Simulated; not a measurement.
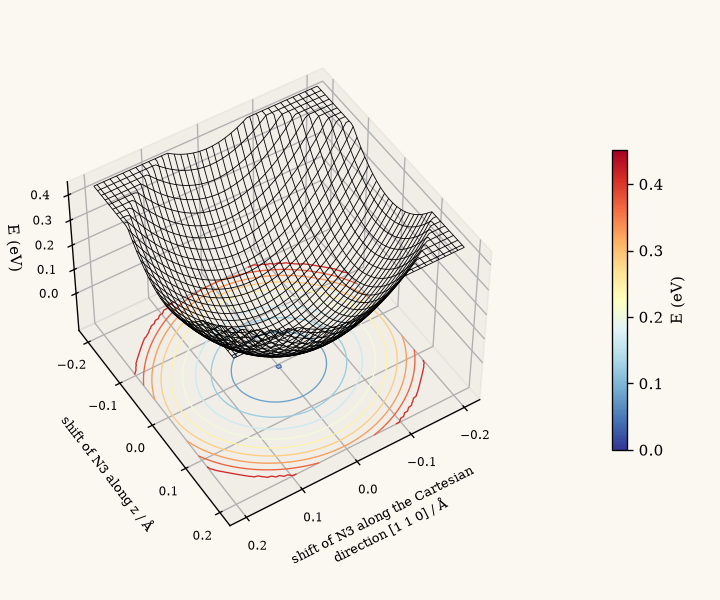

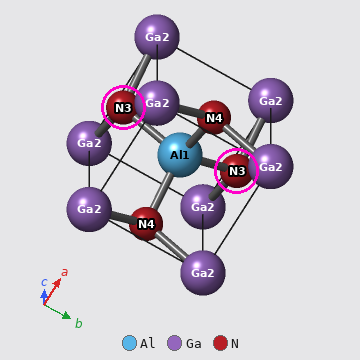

Energy landscape of AlGaN₂ (P-4m2, No. 115; 4 atoms in the cell). Atom N3 is moved over a plane while all other atoms and the cell stay fixed (its periodic images move with it) (x along [1 0 0], y along [0 1 0], z along [0 0 1] of the conventional cell). First axis: shift of N3 along the Cartesian direction [1 1 0]. Second axis: shift of N3 along z. The grid has 5 × 5 points; 15 points were computed and 10 follow by symmetry. Points are written as (first, second). All energies are given in eV per cell relative to the lowest grid point. The reference cell is the one listed in the database, not relaxed at this level. Level of theory: DFT r2SCAN, scalar-relativistic, plane waves, PAW. Settings: cutoff 500 eV, k-mesh 8×8×6 in the order of the run's cell vectors, gaussian smearing 0.05 eV, no spin polarisation.

In the figure: a relief with its contours projected below, the highest walls cut off. Between grid points the surface is interpolated. The second picture is the structure at the lowest point

Question: Summarise what can be read from the map.

Answer: The lowest grid point is at (0.0 Å, 0.0 Å). It is the only kind of minimum in the scanned range. The highest grid point, (−0.2 Å, −0.2 Å), lies 0.79 eV above the lowest. Fitted over the points near the minimum, the curvatures are about 17 and 20 eV/Å² along the soft and the stiff direction.
